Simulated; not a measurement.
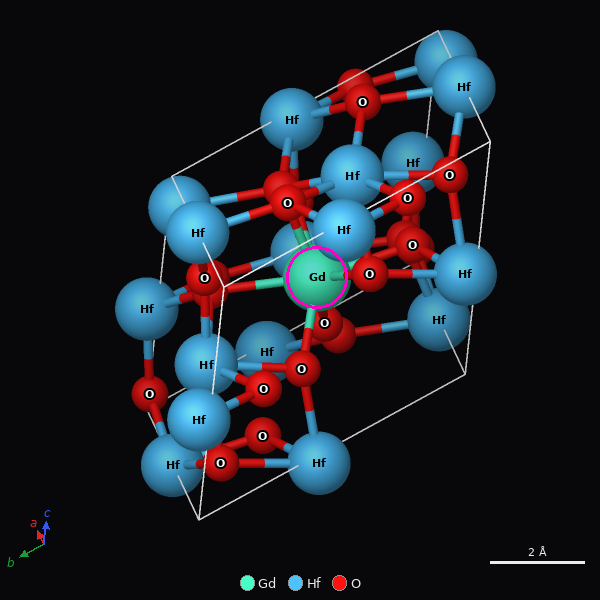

The figure gives a ball-and-stick picture of the atoms, viewed from a general direction. The wireframe shows the supercell. The host is HfO2, in a cell of 24 sites, and the cell is neutral. A ring marks the defect's site.

Where does the cell differ from the host, and how?

Answer. Gadolinium on a hafnium site (a substitutional impurity). It is bonded to seven O at about 2.2 to 2.3 Å. Some metal-metal contacts may not be counted.

The atoms were relaxed in the host's cell with DFT PBEsol, scalar-relativistic, plane waves, PAW.

The PBEsol relaxation behind this (24 atoms in its input) needed 39 s of wall time on 8 threads of AMD EPYC 9B14 (Zen 4), with a peak memory of 2.2 GiB. The machine was shared, and the program was a development build.
